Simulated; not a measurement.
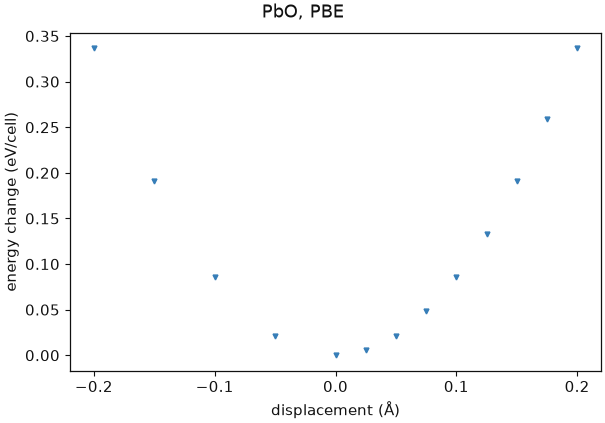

The figure shows the energy change against displacement for PbO, space group P4/nmm (No. 129).

The given structure:
```xyz
4
Lattice="3.9744 0.0000 0.0000 0.0000 3.9744 0.0000 0.0000 0.0000 5.0220" Properties=species:S:1:pos:R:3 pbc="T T T"
Pb    0.0000    1.9872    1.1807
Pb    1.9872    0.0000    3.8413
O     0.0000    0.0000    0.0000
O     1.9872    1.9872    0.0000
```

Calculation: all atoms of one element of a crystal moved along a line, all else fixed, by plane-wave density functional theory with PAW datasets, free energies less that of the undisturbed cell, pressure positive in compression; scalar-relativistic. Level: PBE, no spin polarisation.

| setting | value |
| --- | --- |
| wave cutoff | 420 eV |
| k mesh | 8×8×6 |
| occupations | Gaussian |
| smearing width | 0.05 eV |
| k shift | (0, 0, 0) (mesh steps) |
| start | as given |
| moved element | O |
| direction | (0, 0, 1) (Cartesian unit vector) |

The points at displacement −0.15, −0.05, 0.1 and 0.2 follow from computed ones by symmetry.

From this curve and the settings, what does the calculation give for the force along the direction (sum over moved atoms), pressure and gap on the k mesh at the same points?

The force along the direction (sum over moved atoms) falls from 3.29 eV/Å at displacement −0.200 Å to −3.29 eV/Å at 0.200 Å, and changes sign near 0.000 Å. The pressure goes from 5.811 GPa at displacement −0.200 Å to 5.811 GPa at 0.200 Å, not monotonically, with a low of 4.864 GPa at 0.000 Å. The gap on the k mesh stays open and runs from 1.122 eV at displacement −0.200 Å to 1.122 eV at 0.200 Å, with its largest value, 1.239 eV, at 0.000 Å.

| displacement (Å) | force along the direction (sum over moved atoms) (eV/Å) | pressure (GPa) | gap on the k mesh (eV) |
| --- | --- | --- | --- |
| −0.200 | 3.29 | 5.811 | 1.122 |
| −0.150 | 2.52 | 5.404 | 1.180 |
| −0.100 | 1.70 | 5.106 | 1.212 |
| −0.050 | 0.86 | 4.925 | 1.232 |
| 0.000 | 0.00 | 4.864 | 1.239 |
| 0.025 | −0.43 | 4.879 | 1.238 |
| 0.050 | −0.86 | 4.925 | 1.232 |
| 0.075 | −1.28 | 5.001 | 1.224 |
| 0.100 | −1.70 | 5.106 | 1.212 |
| 0.125 | −2.12 | 5.241 | 1.197 |
| 0.150 | −2.52 | 5.404 | 1.180 |
| 0.175 | −2.91 | 5.594 | 1.153 |
| 0.200 | −3.29 | 5.811 | 1.122 |

Note: reference crystal is not relaxed.

Timing: 9 of the runs behind this (PBE single point; inputs of 4 atoms) took 7.3 to 16 s of wall time each (median 11 s), on one thread of Arm Neoverse V1. Launch command: `dft run input.yaml --threads 1 --pin off --max-ram 2560MiB --backend cpu --events-out ev --progress --plain --runs-dir out`. The hosts were shared, so the times are rough. The program was a development build.
